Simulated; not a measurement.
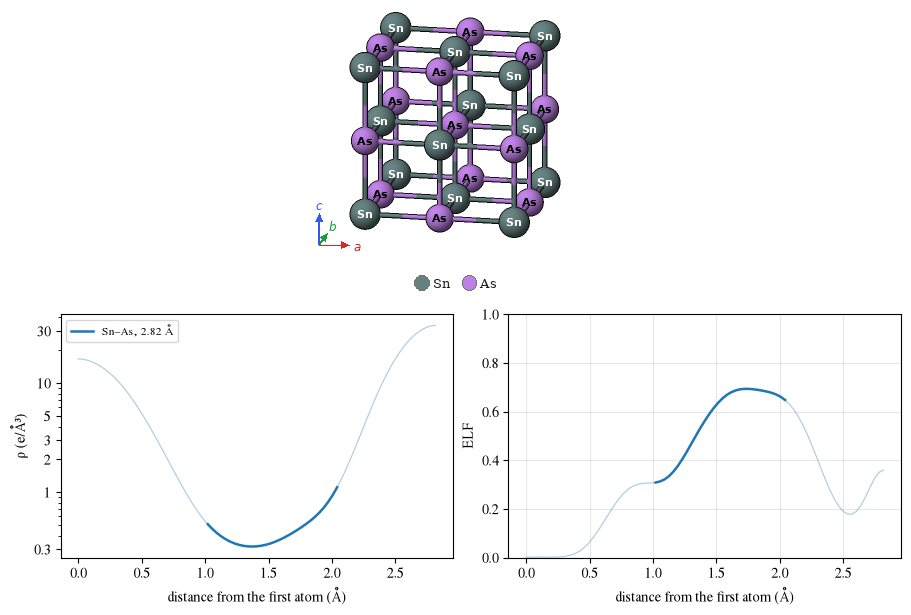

Figure 1: SnAs. Valence pseudo-density and ELF along straight lines between neighbouring atoms. Thin, pale parts lie inside the atomic spheres. The structure is drawn too.

Space group Fm-3m; changed on purpose from its base cell (volume × 0.94); computed pressure about 5 GPa in this cell; computed without spin polarisation.

All numbers below come from DFT r2SCAN, scalar-relativistic, plane waves, PAW.

The density is the valence pseudo-density of a PAW calculation; it isn't the true density close to the nuclei.

Input

```
crystal:
  lattice:
    - [0.0, 2.815583285, 2.815583285]
    - [2.815583285, 0.0, 2.815583285]
    - [2.815583285, 2.815583285, 0.0]
  atoms:
    - { symbol: Sn, position: [0.0, 0.0, 0.0] }
    - { symbol: As, position: [0.5, 0.5, 0.5] }
basis:
  ecutwfc: 500
kpoints:
  mp_grid: { grid: [12, 12, 12] }
hamiltonian:
  xc: r2scan
scf:
  occupations: { method: gaussian, width: 0.1 }
output:
  forces: true
  stress: true
  eigenvalues: true
  write_density: true
  write_potential: true
  elf: true
  volumetric_format: npy
```

Launched as:

```sh
dft run input.yaml --threads 1 --pin off --max-ram 2560MiB --backend cpu --events-out ev --progress --plain --runs-dir out
```

Below, planes, directions and counts refer to the conventional cell (a = 5.63 Å, b = 5.63 Å, c = 5.63 Å, α = 90.00°, β = 90.00°, γ = 90.00°).

What can be read from the curves?

Sn–As (2.82 Å): ρ is about 0.32 e/Å³ halfway; the ELF is about 0.55 at the midpoint.

Timing: a run of the r2SCAN single point behind this (2 atoms in its input) took 24 s (wall time) on one thread of AMD EPYC (Zen 3), with a peak memory of 0.5 GiB. The host was shared, and the program was a development build.
